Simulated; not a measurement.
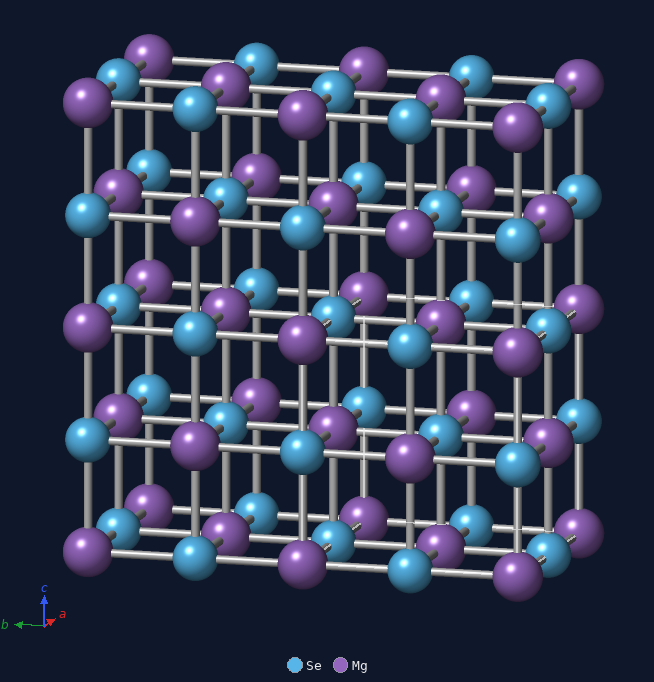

The crystal in a ball-and-stick representation, seen from a general direction. The picture spans 1×2×2 cells, one drawn cell (a repeat of the simulation cell) being drawn with solid lines.

MgSe, a = 5.18 Å, b = 5.18 Å, c = 5.31 Å, α = 90.00°, β = 90.00°, γ = 90.00°.

The calculation used an electronic-structure code, DFT PBE, scalar-relativistic, plane waves, PAW, with plane waves to 420 eV, k-points about 0.26 Å⁻¹ apart, Gaussian smearing of 0.05 eV, no spin polarisation.

> What is the electronic character?

A semiconductor at this level, with a gap of 1.91 eV on the k-mesh (the true edges may lie between mesh points, so the gap can be somewhat smaller).

> Which way would the volume go on relaxing?

The computed pressure is 13.5 GPa (compressed: it would expand). The stress isn't hydrostatic: its largest component is 15.0 GPa in size.

The structure was taken from a structure as deposited in the Crystallography Open Database. The cell was then strained or its atoms displaced on purpose. It went into a calculation with the program.

At this level of theory the run's own cell isn't at rest (compressed, at 14 GPa), so its distances can differ from those at equilibrium, the more so the softer the solid.

Time and hardware: the PBE single point behind this (2 atoms in its input) needed 2.8 s (wall time) on one thread of Arm Neoverse V1, with a peak memory of 0.31 GiB. Launch command: `dft run input.yaml --threads 1 --pin off --max-ram 2560MiB --backend cpu --events-out ev --progress --plain --runs-dir out`. The host was shared, and the program was a development build.
